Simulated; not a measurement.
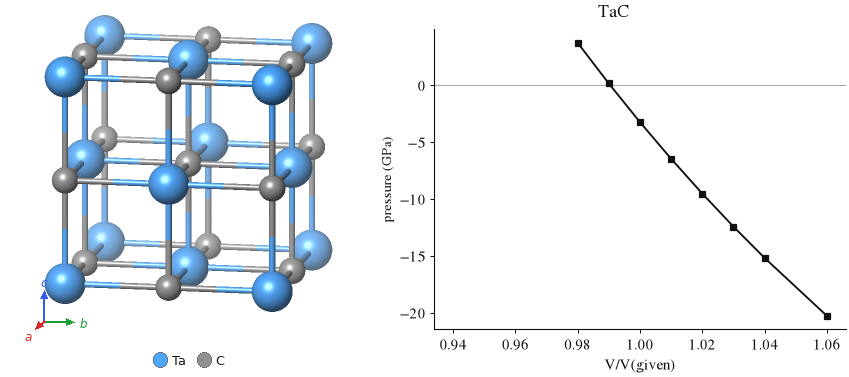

Plotted: pressure against V/V(given) for TaC, space group Fm-3m (No. 225). The conventional cell is drawn beside the plot.

Starting cell:
```
CELL_PARAMETERS angstrom
0.00000 2.22700 2.22700
2.22700 0.00000 2.22700
2.22700 2.22700 0.00000
ATOMIC_POSITIONS crystal
Ta 0.00000 0.00000 0.00000
C 0.50000 0.50000 0.50000
```

How it was computed, with an electronic-structure code: periodic Kohn-Sham DFT of a crystal at fixed atoms, scaled to the stated factor times the given cell; pressure positive in compression. Level: PBEsol.

method frozen-core PAW; relativity scalar; k mesh 13×13×13; occupations Fermi–Dirac; smearing width 0.08 eV; wave cutoff 420 eV; PAW set soft_2.

V(given) is 11.04 Å³/atom.

The points at V/V(given) 0.9400, 0.9405, 0.9600 and 0.9700 are left out of the plot. What values does the calculation give there?

| V/V(given) | pressure (GPa) |
| --- | --- |
| 0.9400 | 20.1 |
| 0.9405 | 19.8 |
| 0.9600 | 11.5 |
| 0.9700 | 7.5 |

Note: PAW files made with PBE; no spin-orbit coupling on heavy atoms.

Cost: 12 timed runs behind this (inputs of 2 atoms) took 2.6 to 18 s of wall time each (median 3 s), on one thread of Intel Xeon Platinum 8488C (Sapphire Rapids). The hosts were shared, and the program was a development build.
